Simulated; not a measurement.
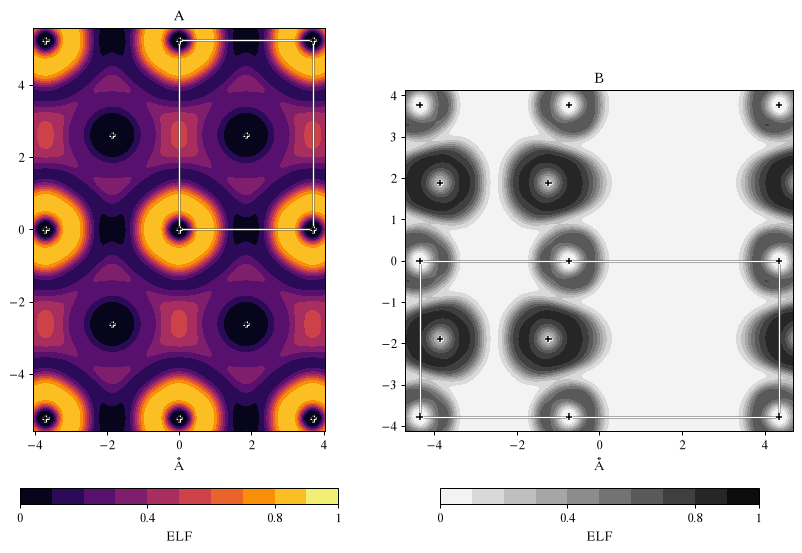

The electron localisation function of 2 systems, each on a plane through atoms (crosses mark nuclei in the plane).

All numbers below come from an electronic-structure code, Kohn-Sham DFT of a periodic cell, PBE, built-in PAW.

System 1: CeZn, the (11̄0) plane of the conventional cell. Space group Pm-3m; computed pressure about −3 GPa in this cell; no Hubbard U on the f states and no spin–orbit coupling.

```
CELL_PARAMETERS angstrom
3.70000 0.00000 0.00000
0.00000 3.70000 0.00000
0.00000 0.00000 3.70000
ATOMIC_POSITIONS crystal
Ce 0.50000 0.50000 0.50000
Zn 0.00000 0.00000 0.00000
```

System 2: TiO2, the (010) plane of the conventional cell. Space group I4/m; a structure from a database of computed crystals, not necessarily the ambient phase; computed pressure about 3 GPa in this cell.

```yaml
crystal:
  lattice:
    - [8.70152, 0.00000, 0.00000]
    - [0.00000, -8.70152, 0.00000]
    - [0.00000, 0.00000, -3.77511]
  atoms:
    - { symbol: Ti, position: [0.49714, 0.20772, 0.50000] }
    - { symbol: Ti, position: [0.99714, 0.70772, 0.00000] }
    - { symbol: Ti, position: [0.29228, 0.99714, 0.00000] }
    - { symbol: Ti, position: [0.79228, 0.49714, 0.50000] }
    - { symbol: Ti, position: [0.20772, 0.50286, 0.50000] }
    - { symbol: Ti, position: [0.70772, 0.00286, 0.00000] }
    - { symbol: Ti, position: [0.50286, 0.79228, 0.50000] }
    - { symbol: Ti, position: [0.00286, 0.29228, 0.00000] }
    - { symbol: O, position: [0.34922, 0.00114, 0.50000] }
    - { symbol: O, position: [0.84922, 0.50114, 0.00000] }
    - { symbol: O, position: [0.15960, 0.83834, 0.00000] }
    - { symbol: O, position: [0.65960, 0.33834, 0.50000] }
    - { symbol: O, position: [0.49886, 0.84922, 0.00000] }
    - { symbol: O, position: [0.99886, 0.34922, 0.50000] }
    - { symbol: O, position: [0.33834, 0.34040, 0.50000] }
    - { symbol: O, position: [0.83834, 0.84040, 0.00000] }
    - { symbol: O, position: [0.66166, 0.65960, 0.50000] }
    - { symbol: O, position: [0.16166, 0.15960, 0.00000] }
    - { symbol: O, position: [0.00114, 0.65078, 0.50000] }
    - { symbol: O, position: [0.50114, 0.15078, 0.00000] }
    - { symbol: O, position: [0.34040, 0.66166, 0.50000] }
    - { symbol: O, position: [0.84040, 0.16166, 0.00000] }
    - { symbol: O, position: [0.65078, 0.99886, 0.50000] }
    - { symbol: O, position: [0.15078, 0.49886, 0.00000] }
```

**Which map belongs to which system?**

Panel A is system 1, CeZn: the plane holds Ce and Zn. Ce–Zn (3.20 Å): the ELF is about 0.15 at the midpoint (no shared electron pair shows on this line). Panel B is system 2, TiO2: the plane holds Ti and O. Ti–O (1.95 Å): the ELF peaks at about 0.80 in the valence shell of O, 0.6 Å from its nucleus, and is about 0.20 at the midpoint (no shared electron pair shows on this line).

Of two timed runs behind this (PBE single point; inputs of 2 to 12 atoms), the shorter took 0.97 s of wall time and the longer 42 s, on 2 to 4 threads of Arm Neoverse V2. Launch command of the longer: `dft run input.yaml --threads 4 --pin off --max-ram 11264MiB --backend cpu --events-out ev --progress --plain --runs-dir out`. The hosts were shared with other jobs. The program was a development build.
